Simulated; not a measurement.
Cell and atoms:

```
Cu
1.0
     2.27731    0.00000    0.00000
     0.00000    2.27731    0.00000
     0.00000    0.00000    2.27731
Cu
1
Direct
  0.00000 0.00000 0.00000
```

Give a crystallographic description of this input.

The element is copper. The lattice is primitive cubic and the space group Pm-3m (No. 221). Prototype: simple cubic (α-Po type). The cell holds one atom. Around each Cu lie six Cu in an octahedral arrangement at 2.28 Å. The bonds build a three-dimensional framework.

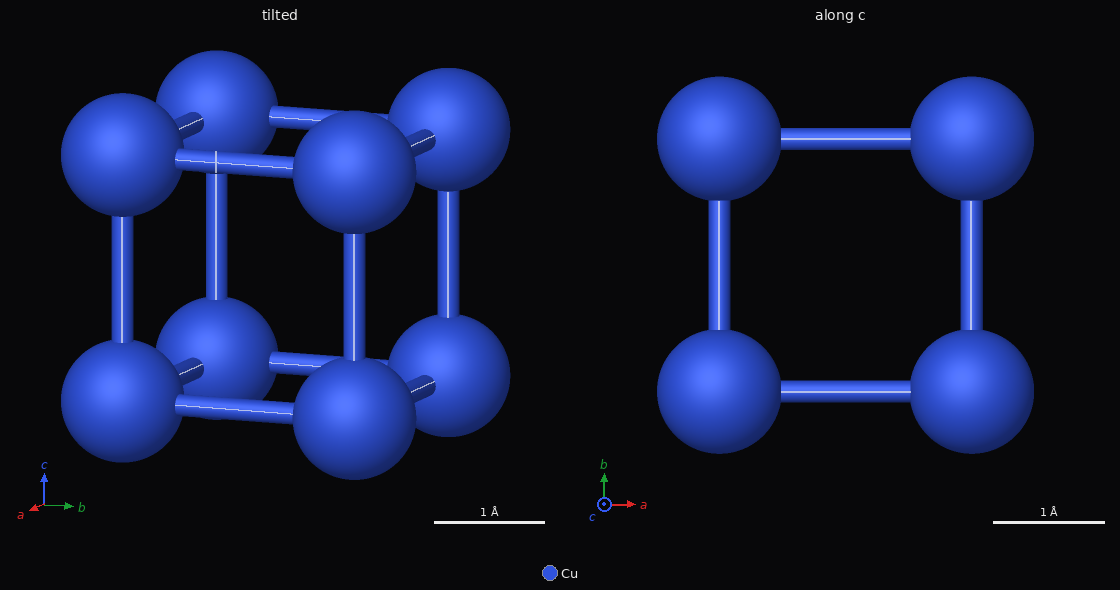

Structure drawing (ball-and-stick), viewed slightly off an axis and along the c axis. The conventional unit cell is outlined; an atom on or near a face, edge or corner is repeated at each equivalent position. Colours: copper blue.

The model was built from a structure as deposited in the Crystallography Open Database. The cell was then strained or its atoms displaced on purpose. It went into a calculation with the program.

At this level of theory the run's own cell isn't at rest (compressed, at 26 GPa), so its distances can differ from those at equilibrium, the more so the softer the solid.

Cost: a run of the PBE single point behind this took 5.2 s of wall time on one thread of Intel Xeon Platinum 8259CL (Skylake/Cascade Lake), with a peak memory of 0.41 GiB. The host was shared, so the time is rough. The program was a development build.
